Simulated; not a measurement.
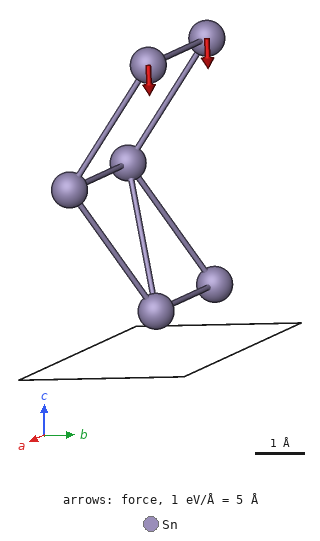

Starting geometry of a slab of composition Sn (cut from the I4/mmm phase) with the computed forces as red arrows. The picture is a ball-and-stick view of the 2 × 1 repeat of the cell, outlined in the plane, without the vacuum, seen slightly off an axis.

Case: clean slab, lower half held. The slab is the (1 0 1) face of Sn. 1 atoms are held fixed.

Method: DFT PBEsol, scalar-relativistic, plane waves, PAW. (plane-wave cutoff 420 eV; k-point mesh 10 × 10 × 1; occupations gaussian; smearing width 0.1 eV; no spin polarisation; dipole correction; atoms relaxed in a fixed cell; force threshold 0.03 eV/Å; at most 70 steps)

What follows when this structure is relaxed?

Answer. It isn't relaxed: the largest force vector, on a Sn atom, is 0.13 eV/Å. The final displacements follow the starting forces only in part (cosine between the two patterns 0.63). The energy falls by 11.6 meV per cell of the calculation in 5 accepted moves (7 points after the start). The largest force component goes from 0.13 to 0.01 eV/Å. 2 steps only repeated the SCF at the same geometry. The largest move is that of a Sn atom, 0.45 Å at 47° to the normal (−c side). The lattice vectors keep their values. Some distances before and after: Sn–Sn 3.414 → 3.232 Å, Sn–Sn 3.235 → 3.204 Å.

Time and hardware: a run of the PBEsol relaxation behind this (3 atoms in its input) took 2.3 min (wall time) on one thread of Intel Xeon Platinum 8175M (Skylake/Cascade Lake), with a peak memory of 0.53 GiB. Command: `dft run input.yaml --threads 1 --pin off --max-ram 2560MiB --backend cpu --events-out ev --progress --plain --runs-dir out`. The host was shared, so the time is rough. The program was a development build.
